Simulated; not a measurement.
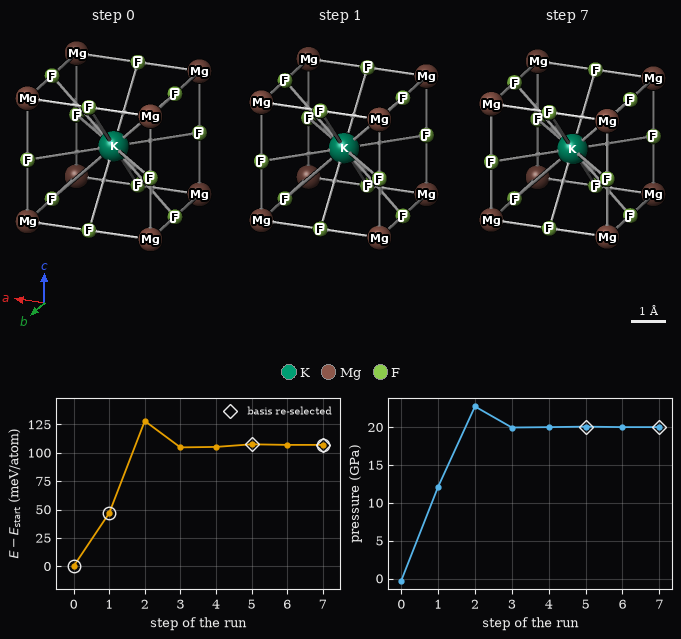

Frames of a relaxation of solid KMgF3 (set up in Pm-3m), marked on the history of the run. Style: ball-and-stick. Shown: the cell of the calculation, from a free direction.

The run lets cell and atoms move.

Level of theory: Kohn-Sham DFT of a periodic cell, r2SCAN, built-in PAW.

Input
```yaml
crystal:
  lattice:
    - [3.9859, 0.0, 0.0]
    - [0.0, 3.9859, 0.0]
    - [0.0, 0.0, 3.9859]
  atoms:
    - { symbol: K, position: [0.5, 0.5, 0.5] }
    - { symbol: Mg, position: [0.0, 0.0, 0.0] }
    - { symbol: F, position: [0.0, 0.0, 0.5] }
    - { symbol: F, position: [0.0, 0.5, 0.0] }
    - { symbol: F, position: [0.5, 0.0, 0.0] }
hamiltonian:
  xc: r2scan
  pseudopotentials: { kind: paw }
kpoints:
  mp_grid: { grid: [7, 7, 7] }
scf:
  occupations: { method: fermi_dirac, width: 0.05 }
output:
  forces: true
  stress: true
  eigenvalues: true
  write_density: true
  write_potential: true
  elf: true
  volumetric_format: npy
relax:
  f_tol: 0.01
  max_steps: 40
  cell: { stress_tol: 0.05, p_target: 20.0 }
```

Run as
```bash
dft run input.yaml --threads 2 --pin off --max-ram 5632MiB --backend cpu --events-out ev --progress --plain --runs-dir out
```

Question: What happens along the run?

Answer: After 5 accepted moves (7 points after the start) the energy has risen by 107 meV per atom. With the target pressure of 20 GPa, the enthalpy E + pV changes by −150 meV per atom. All forces vanish by symmetry, so only the cell relaxes. Pressure: −0.29 GPa at the start and 20.00 GPa at the end. At 2 points the geometry stayed and the basis and grid were re-selected for the new cell (energy shift of 2.3 meV per atom at most each time). The atoms keep their places relative to the cell (all moves are under 0.005 Å). The drawn cell changes as follows: a = b = c 3.986 → 3.757 Å (−5.7 %); the volume changes by −16.2 %. Near-neighbour distances that change, for instance: K–Mg 3.452 → 3.254 Å, F–K 2.818 → 2.657 Å, F–Mg 1.993 → 1.879 Å. The space group stays Pm-3m (No. 221). Energy changes below include the shifts from bases selected anew. From step 0 to 1: volume −11.6 %, energy +46.8 meV per atom. From step 1 to 7: volume −5.3 %, energy +60.1 meV per atom.

The r2SCAN cell relaxation behind this (5 atoms in its input) took 17 s of wall time on 2 threads of Arm Neoverse V2, with a peak memory of 0.45 GiB. The host was shared with other jobs. The program was a development build.
